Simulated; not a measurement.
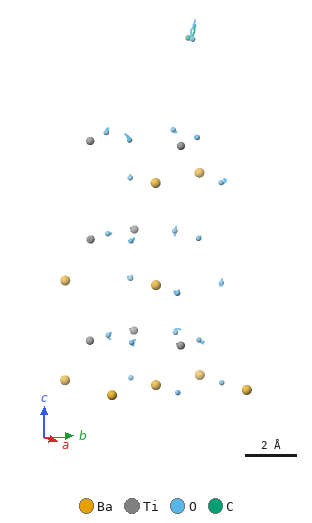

Molecular dynamics of CO on BaTiO3(100) (32 atoms in the cell), 90 fs long. Lines trace each atom's path, in the colour of its element; spheres stand at the starting positions. Fixed atoms have no trace. Seen slightly off an axis in the simulation cell, with the vacuum cut short.

Method: DFT PBE, scalar-relativistic, plane waves, PAW. Set-up: plane-wave cutoff 420 eV; k-point mesh 2 × 2 × 1; Fermi-Dirac smearing 0.02 eV; low-accuracy preset; 4 atoms held fixed; Langevin thermostat (NVT); set temperature 500 K; time step 1 fs; friction 0.02 per fs.

**Describe the motion.**

Root-mean-square distances from the starting positions over the second half, with the common drift of all atoms taken out: C 0.53 Å, O 0.23 Å, Ti 0.14 Å, Ba 0.10 Å. The run lasts only 90 fs, too short to tell vibration from diffusion. Over the second half the temperature averages 414 K (spread ±40 K). The potential energy still changes at the end, so equilibrium isn't shown. The potential energy in the second half lies on average 36.7 meV per atom above the first frame.

Limits of the set-up: the program's low-accuracy preset was used; the periodic images lie only 5.7 Å apart, so the values are limited by the cell's size.

The run took 22 min on 2 threads of Arm Neoverse V1, on a shared host, peak memory 1.8 GiB.

PAW datasets: the set soft_1.
